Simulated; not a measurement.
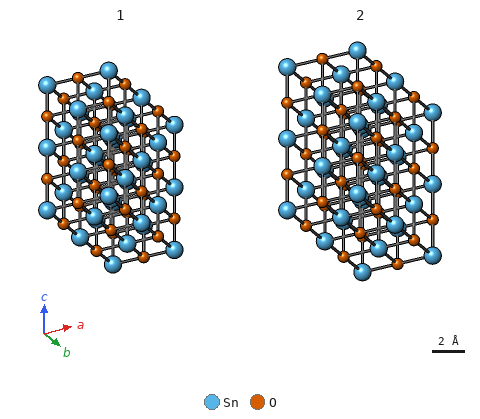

Two geometries of a crystal of SnO (a generated structure, set up in Fm-3m) (coarse preliminary run), drawn at one scale. One is the start of a relaxation, the other its converged end. Style: ball-and-stick. Shown: the conventional cell (4 times the calculation's cell), repeated 1 × 2 × 2 with one cell outlined, from a free direction. Lengths and directions refer to the drawn axes.

Theory: DFT r2SCAN, scalar-relativistic, plane waves, PAW. Set-up: plane-wave cutoff 500 eV; k-point mesh 8 × 8 × 8; occupations gaussian; smearing width 0.1 eV; no spin polarisation; cell and atoms relaxed; force threshold 0.05 eV/Å; at most 60 steps.

Which of the two is the end point?

Structure 2 is the relaxed one. Case: Ni → Sn on all its sites, cell and atoms relaxed. No atom moves by more than 0.005 Å relative to the cell. The drawn cell changes as follows: a = b = c 4.434 → 5.072 Å (+14.4 %); the volume changes by +49.7 %. Near-neighbour distances that change, for instance: O–Sn 2.217 → 2.536 Å. The space group stays Fm-3m (No. 225). After 5 accepted moves (7 points after the start) the energy has fallen by 1198 meV per atom. All forces vanish by symmetry, so only the cell relaxes. Pressure: 101.20 GPa at the start and 0.10 GPa at the end. The SCF was repeated twice at an unchanged geometry on a basis and grid sized afresh for the cell, which shifted the energy by 10.4 meV per atom at most.

Time and hardware: the r2SCAN cell relaxation behind this (2 atoms in its input) took 28 s (wall time) on one thread of AMD EPYC 7R43 (Zen 3), with a peak memory of 0.41 GiB. Command: `dft run input.yaml --threads 1 --pin off --max-ram 2560MiB --backend cpu --events-out ev --progress --plain --runs-dir out`. The host was shared with other jobs. The program was a development build.
